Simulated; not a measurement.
## Geometry relaxation of BaSi6 (part 2 of 2)

BaSi6 (14 atoms in the cell); DFT PBE, scalar-relativistic, plane waves, PAW, no spin polarisation; cutoff 420 eV, 10×10×4 k-mesh, Gaussian smearing of 0.1 eV. The structure derives from an entry of the Crystallography Open Database. It belongs to a series of runs on one base structure; here: structure reported for this formula (Cmcm, No. 63).

Geometry of the input (Å; fractional positions):
```
2.2395  -5.1840  0.0000
2.2395  5.1840  0.0000
0.0000  0.0000  11.9634
Ba 0.7255  0.2745  0.7500
Ba 0.2745  0.7255  0.2500
Si 0.7530  0.2470  0.0374
Si 0.2470  0.7530  0.5374
Si 0.2470  0.7530  0.9626
Si 0.7530  0.2470  0.4626
Si 0.4410  0.5590  0.8532
Si 0.5590  0.4410  0.3532
Si 0.5590  0.4410  0.1468
Si 0.4410  0.5590  0.6468
Si 0.9765  0.0235  0.0982
Si 0.0235  0.9765  0.5982
Si 0.0235  0.9765  0.9018
Si 0.9765  0.0235  0.4018
```

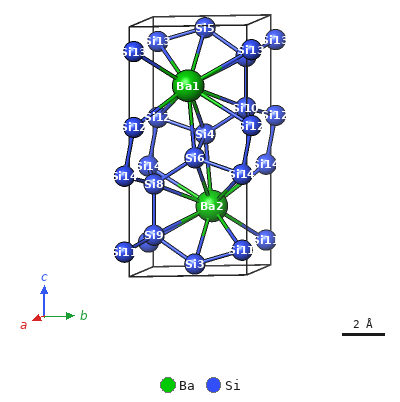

Figure 1. The geometry at step 4 of the log (ball-and-stick view of the reduced cell, seen slightly off an axis; atoms are numbered from 1 in the order of the input).

```
basis re-selected at this cell: Δ(F+E_penalty+E_count) = -4.696e-4 eV, ΔP = +0.003 GPa vs the last step (what re-selecting the basis moved, of the pressure what is left beyond the Pulay correction that the steps carried, after the strain that the cell walked since its last selection, with what the two solves' SCF thresholds leave and, on support functions, any second-order correction that the steps lacked; it is no measure of the basis error at this ecutwfc). The dense FFT grid was sized anew with the basis: this SCF ran on 40×40×81 points, the steps before it on 40×40×80, so part of this shift can come from that change (see relax.cell in the input reference). This SCF's stress stands 2.04e-2 GPa from its target on what of the cell is left free (relax.cell.stress_tol is 5.00e-2 GPa) and its largest allowed force component is 3.88e-3 eV/Å (relax.f_tol is 1.00e-2 eV/Å): within both
SCF converged after 4 iterations
Free energy (F): -19530.226472 eV
Harris-Foulkes:  -19530.226472 eV  (|F-HF|=1.09e-11)
Internal energy: -19530.202129 eV  (E = F + TS)
E sigma→0 (E₀):  -19530.214301 eV
Entropy (-TS):   -0.024344 eV (-1.739 meV/atom)
Fermi energy:    9.213538 eV
--- Per-component energies (eV) ---
  E_band       = 69.954245
  E_kinetic    = 823.106401
  E_local      = -649.114652  (includes V_loc(G=0)·N_el)
  E_nonlocal   = 421.773942
  E_hartree    = 205.470967
  E_xc         = -1001.988397
  E_vxc        = -837.469852  (∫ρ·V_xc dr)
  E_paw        = -16602.874904  (= ΣΔE_a)
  E_vpaw       = -99.283592  (= ΣTr[D̂ρ^β])
  E_aug_tail   = 0.000075  (compensation charges beyond the density's cutoff)
  E_ewald      = -2726.575561
  E_smearing   = -0.024344  (= −TS)
  E_closure    = 0.000000  (closes the sum)
  Σ components = -19530.226472   (vs F -19530.226472, Δ=0.00e0)
--- Forces (eV/Å), atoms counted from 1 ---
  atom   1  Ba    -0.00000000     0.00387789    -0.00000000
  atom   2  Ba     0.00000000    -0.00387789     0.00000000
  atom   3  Si     0.00000000     0.00011995     0.00149922
  atom   4  Si    -0.00000000    -0.00011995     0.00149922
  atom   5  Si    -0.00000000    -0.00011995    -0.00149922
  atom   6  Si     0.00000000     0.00011995    -0.00149922
  atom   7  Si     0.00000000     0.00048955     0.00254609
  atom   8  Si    -0.00000000    -0.00048955     0.00254609
  atom   9  Si    -0.00000000    -0.00048955    -0.00254609
  atom  10  Si     0.00000000     0.00048955    -0.00254609
  atom  11  Si     0.00000000     0.00285133    -0.00054419
  atom  12  Si    -0.00000000    -0.00285133    -0.00054419
  atom  13  Si    -0.00000000    -0.00285133     0.00054419
  atom  14  Si     0.00000000     0.00285133     0.00054419
  max |Σ_I F_I| component: 3.12e-17 eV/Å
--- Stress (GPa, compression-positive) ---
       -0.020416      -0.000000       0.000000
       -0.000000      -0.002696       0.000000
        0.000000       0.000000       0.004950
  P = ⅓ Tr σ = -0.0061 GPa (-0.061 kbar)
--- Band table (eV; the first three rows and the last of 93) ---
  k-point 0: bands = ["-18.8328", "-18.8321", "-4.7199", "-4.3812", "-4.3218", "-4.3175", "-4.0861", "-4.0804", "-3.2907", "-2.2484", "-1.5841", "0.1211", "0.3050", "1.1522", "1.8542", "2.5050", "2.7561", "3.4336", "3.6249", "4.2527", "4.6520", "5.0100", "5.0284", "5.0739", "5.1675", "5.4846", "5.6827", "6.4950", "6.5265", "6.9018", "7.4211", "7.5030", "7.5966", "8.0359", "8.0569", "8.2666", "8.7157", "9.0645", "9.3639", "10.0246", "10.3873", "10.8581", "10.8953", "11.6353", "12.3355", "12.4994", "12.5103", "12.5671"]
  k-point 1: bands = ["-18.8327", "-18.8322", "-4.6823", "-4.4493", "-4.3211", "-4.3179", "-4.0852", "-4.0812", "-3.1647", "-2.4923", "-1.2990", "-0.2811", "0.5992", "1.0704", "2.0196", "2.4919", "2.7662", "3.2277", "3.6468", "4.1238", "4.6935", "4.9799", "5.0540", "5.2838", "5.3166", "5.3298", "5.9550", "6.3525", "6.6797", "6.7389", "7.0371", "7.3581", "7.6062", "8.1477", "8.1948", "8.3236", "8.6493", "9.1395", "9.5193", "10.0987", "10.4857", "10.9551", "11.1257", "11.2930", "11.4815", "12.0907", "12.3702", "12.6920"]
  k-point 2: bands = ["-18.8325", "-18.8325", "-4.5794", "-4.5794", "-4.3194", "-4.3194", "-4.0832", "-4.0832", "-2.8625", "-2.8625", "-0.8033", "-0.8033", "0.8699", "0.8699", "2.3511", "2.3511", "2.8682", "2.8682", "3.8636", "3.8636", "4.8134", "4.8134", "5.1712", "5.1712", "5.5090", "5.5090", "6.3657", "6.3657", "6.4158", "6.4158", "7.0747", "7.0747", "7.9095", "7.9095", "8.1385", "8.1385", "9.1358", "9.1358", "9.8938", "9.8938", "10.7227", "10.7227", "11.2062", "11.2062", "11.4495", "11.4495", "12.3368", "12.3368"]
  k-point 92: bands = ["-18.8296", "-18.8296", "-4.7140", "-4.7140", "-4.4277", "-4.4277", "-4.1007", "-4.1007", "-1.7411", "-1.7411", "-1.5848", "-1.5848", "-0.0041", "-0.0041", "1.3267", "1.3267", "3.9907", "3.9907", "4.1560", "4.1560", "4.9739", "4.9739", "5.9481", "5.9481", "6.4615", "6.4615", "7.1258", "7.1258", "7.3281", "7.3281", "7.4427", "7.4427", "7.7271", "7.7271", "8.8526", "8.8526", "9.2057", "9.2057", "10.0765", "10.0765", "10.1193", "10.1193", "10.6954", "10.6954", "10.9413", "10.9413", "11.1967", "11.1967"]
--- Relaxed structure (5 steps of the walk, 5 accepted, 1 SCFs on fresh bases) ---
  F+E_penalty+E_count = -19530.22647246 eV   max|allowed force component| = 3.878e-3 eV/Å   (the final SCF, on the basis selected at the relaxed cell)
  cell:  # Å, volume = 281.5983 Å³
    - [2.2391098576953654, -5.227945969051843, 0.0]
    - [2.2391098576953654, 5.227945969051843, 0.0]
    - [0.0, 0.0, 12.028003781178674]
  atoms:
    - { symbol: Ba, position: [0.7223560381426787, 0.2776439618573212, 0.75] }
    - { symbol: Ba, position: [0.2776439618573212, 0.7223560381426787, 0.25] }
    - { symbol: Si, position: [0.7542428767749935, 0.24575712322500642, 0.037529029661108396] }
    - { symbol: Si, position: [0.24575712322500642, 0.7542428767749935, 0.5375290296611084] }
    - { symbol: Si, position: [0.24575712322500642, 0.7542428767749935, 0.9624709703388917] }
    - { symbol: Si, position: [0.7542428767749935, 0.24575712322500642, 0.4624709703388917] }
    - { symbol: Si, position: [0.4388585610795295, 0.5611414389204704, 0.8522787409334605] }
    - { symbol: Si, position: [0.5611414389204704, 0.4388585610795295, 0.35227874093346057] }
    - { symbol: Si, position: [0.5611414389204704, 0.4388585610795295, 0.14772125906653955] }
    - { symbol: Si, position: [0.4388585610795295, 0.5611414389204704, 0.6477212590665394] }
    - { symbol: Si, position: [0.9780251334026372, 0.021974866597362697, 0.09814210400156717] }
    - { symbol: Si, position: [0.021974866597362697, 0.9780251334026372, 0.5981421040015672] }
    - { symbol: Si, position: [0.021974866597362697, 0.9780251334026372, 0.9018578959984329] }
    - { symbol: Si, position: [0.9780251334026372, 0.021974866597362697, 0.40185789599843286] }
```

### Trajectory as extended XYZ (Å, eV, eV/Å), 6 frames, from step=1 to step=6
```
14
Lattice="2.2395 -5.1840 0.0000 2.2395 5.1840 0.0000 0.0000 0.0000 11.9634" Properties=species:S:1:pos:R:3:forces:R:3 step=1 energy=-19530.20996 pressure_GPa=1.01
Ba    2.2395   -2.3381    8.9726    0.0000   0.0186   0.0000
Ba    2.2395    2.3381    2.9909    0.0000  -0.0186   0.0000
Si    2.2395   -2.6235    0.4473    0.0000  -0.0029  -0.0388
Si    2.2395    2.6235    6.4290    0.0000   0.0029  -0.0388
Si    2.2395    2.6235   11.5161    0.0000   0.0029   0.0388
Si    2.2395   -2.6235    5.5344    0.0000  -0.0029   0.0388
Si    2.2395    0.6113   10.2069    0.0000  -0.0172  -0.0770
Si    2.2395   -0.6113    4.2252    0.0000   0.0172  -0.0770
Si    2.2395   -0.6113    1.7565    0.0000   0.0172   0.0770
Si    2.2395    0.6113    7.7382    0.0000  -0.0172   0.0770
Si    2.2395   -4.9399    1.1747    0.0000  -0.0537   0.0419
Si    2.2395    4.9399    7.1564    0.0000   0.0537   0.0419
Si    2.2395    4.9399   10.7887    0.0000   0.0537  -0.0419
Si    2.2395   -4.9399    4.8070    0.0000  -0.0537  -0.0419
14
Lattice="2.2411 -5.2110 0.0000 2.2411 5.2110 0.0000 0.0000 0.0000 12.0468" Properties=species:S:1:pos:R:3:forces:R:3 step=2 energy=-19530.22432 pressure_GPa=0.08
Ba    2.2411   -2.3295    9.0351    0.0000   0.0202   0.0000
Ba    2.2411    2.3295    3.0117    0.0000  -0.0202   0.0000
Si    2.2411   -2.6469    0.4520    0.0000   0.0071  -0.0229
Si    2.2411    2.6469    6.4754    0.0000  -0.0071  -0.0229
Si    2.2411    2.6469   11.5949    0.0000  -0.0071   0.0229
Si    2.2411   -2.6469    5.5715    0.0000   0.0071   0.0229
Si    2.2411    0.6324   10.2708    0.0000  -0.0281  -0.0377
Si    2.2411   -0.6324    4.2474    0.0000   0.0281  -0.0377
Si    2.2411   -0.6324    1.7760    0.0000   0.0281   0.0377
Si    2.2411    0.6324    7.7994    0.0000  -0.0281   0.0377
Si    2.2411   -4.9769    1.1802    0.0000  -0.0322   0.0122
Si    2.2411    4.9769    7.2036    0.0000   0.0322   0.0122
Si    2.2411    4.9769   10.8666    0.0000   0.0322  -0.0122
Si    2.2411   -4.9769    4.8432    0.0000  -0.0322  -0.0122
14
Lattice="2.2423 -5.2230 0.0000 2.2423 5.2230 0.0000 0.0000 0.0000 12.0281" Properties=species:S:1:pos:R:3:forces:R:3 step=3 energy=-19530.22568 pressure_GPa=-0.05
Ba    2.2423   -2.3270    9.0211    0.0000  -0.0036   0.0000
Ba    2.2423    2.3270    3.0070    0.0000   0.0036   0.0000
Si    2.2423   -2.6548    0.4512    0.0000   0.0077  -0.0095
Si    2.2423    2.6548    6.4652    0.0000  -0.0077  -0.0095
Si    2.2423    2.6548   11.5769    0.0000  -0.0077   0.0095
Si    2.2423   -2.6548    5.5629    0.0000   0.0077   0.0095
Si    2.2423    0.6350   10.2538    0.0000   0.0015  -0.0168
Si    2.2423   -0.6350    4.2397    0.0000  -0.0015  -0.0168
Si    2.2423   -0.6350    1.7743    0.0000  -0.0015   0.0168
Si    2.2423    0.6350    7.7883    0.0000   0.0015   0.0168
Si    2.2423   -4.9911    1.1806    0.0000  -0.0124  -0.0011
Si    2.2423    4.9911    7.1947    0.0000   0.0124  -0.0011
Si    2.2423    4.9911   10.8474    0.0000   0.0124   0.0011
Si    2.2423   -4.9911    4.8334    0.0000  -0.0124   0.0011
14
Lattice="2.2408 -5.2253 0.0000 2.2408 5.2253 0.0000 0.0000 0.0000 12.0283" Properties=species:S:1:pos:R:3:forces:R:3 step=4 energy=-19530.22592 pressure_GPa=-0.03
Ba    2.2408   -2.3257    9.0213    0.0000   0.0016   0.0000
Ba    2.2408    2.3257    3.0071    0.0000  -0.0016   0.0000
Si    2.2408   -2.6567    0.4510    0.0000   0.0017   0.0008
Si    2.2408    2.6567    6.4651    0.0000  -0.0017   0.0008
Si    2.2408    2.6567   11.5774    0.0000  -0.0017  -0.0008
Si    2.2408   -2.6567    5.5632    0.0000   0.0017  -0.0008
Si    2.2408    0.6376   10.2522    0.0000   0.0012  -0.0011
Si    2.2408   -0.6376    4.2380    0.0000  -0.0012  -0.0011
Si    2.2408   -0.6376    1.7761    0.0000  -0.0012   0.0011
Si    2.2408    0.6376    7.7903    0.0000   0.0012   0.0011
Si    2.2408   -4.9953    1.1808    0.0000   0.0006  -0.0029
Si    2.2408    4.9953    7.1949    0.0000  -0.0006  -0.0029
Si    2.2408    4.9953   10.8476    0.0000  -0.0006   0.0029
Si    2.2408   -4.9953    4.8334    0.0000   0.0006   0.0029
14
Lattice="2.2391 -5.2279 0.0000 2.2391 5.2279 0.0000 0.0000 0.0000 12.0280" Properties=species:S:1:pos:R:3:forces:R:3 step=5 energy=-19530.22600 pressure_GPa=-0.01
Ba    2.2391   -2.3249    9.0210    0.0000   0.0039   0.0000
Ba    2.2391    2.3249    3.0070    0.0000  -0.0039   0.0000
Si    2.2391   -2.6583    0.4514    0.0000   0.0001   0.0015
Si    2.2391    2.6583    6.4654    0.0000  -0.0001   0.0015
Si    2.2391    2.6583   11.5766    0.0000  -0.0001  -0.0015
Si    2.2391   -2.6583    5.5626    0.0000   0.0001  -0.0015
Si    2.2391    0.6393   10.2512    0.0000   0.0005   0.0025
Si    2.2391   -0.6393    4.2372    0.0000  -0.0005   0.0025
Si    2.2391   -0.6393    1.7768    0.0000  -0.0005  -0.0025
Si    2.2391    0.6393    7.7908    0.0000   0.0005  -0.0025
Si    2.2391   -4.9982    1.1805    0.0000   0.0028  -0.0005
Si    2.2391    4.9982    7.1945    0.0000  -0.0028  -0.0005
Si    2.2391    4.9982   10.8476    0.0000  -0.0028   0.0005
Si    2.2391   -4.9982    4.8335    0.0000   0.0028   0.0005
14
Lattice="2.2391 -5.2279 0.0000 2.2391 5.2279 0.0000 0.0000 0.0000 12.0280" Properties=species:S:1:pos:R:3:forces:R:3 step=6 energy=-19530.22647 pressure_GPa=-0.01
Ba    2.2391   -2.3249    9.0210    0.0000   0.0039   0.0000
Ba    2.2391    2.3249    3.0070    0.0000  -0.0039   0.0000
Si    2.2391   -2.6583    0.4514    0.0000   0.0001   0.0015
Si    2.2391    2.6583    6.4654    0.0000  -0.0001   0.0015
Si    2.2391    2.6583   11.5766    0.0000  -0.0001  -0.0015
Si    2.2391   -2.6583    5.5626    0.0000   0.0001  -0.0015
Si    2.2391    0.6393   10.2512    0.0000   0.0005   0.0025
Si    2.2391   -0.6393    4.2372    0.0000  -0.0005   0.0025
Si    2.2391   -0.6393    1.7768    0.0000  -0.0005  -0.0025
Si    2.2391    0.6393    7.7908    0.0000   0.0005  -0.0025
Si    2.2391   -4.9982    1.1805    0.0000   0.0029  -0.0005
Si    2.2391    4.9982    7.1945    0.0000  -0.0029  -0.0005
Si    2.2391    4.9982   10.8476    0.0000  -0.0029   0.0005
Si    2.2391   -4.9982    4.8335    0.0000   0.0029   0.0005
```

### Key numbers

| quantity | value |
| --- | --- |
| outcome | converged |
| space group (tolerance 0.01 Å) | Cmcm (63) |
| electrons treated | 68 |
| free energy | −19530.2265 eV |
| Fermi energy | 9.214 eV |
| gap on the k-point mesh | none (metallic) |
| pressure | −0.01 GPa |
| final volume | 281.60 Å³ |
| largest force (length of the vector) at the end | 0.004 eV/Å |
| final cell | a = 5.687 Å, b = 5.687 Å, c = 12.028 Å, α = 90.00°, β = 90.00°, γ = 133.63° |
| hardware | 1 thread of Intel Xeon @ 2.50GHz (Skylake/Cascade Lake), 192 GiB of memory available, shared host |
| wall time | 11 min |
| peak memory | 1.1 GiB |
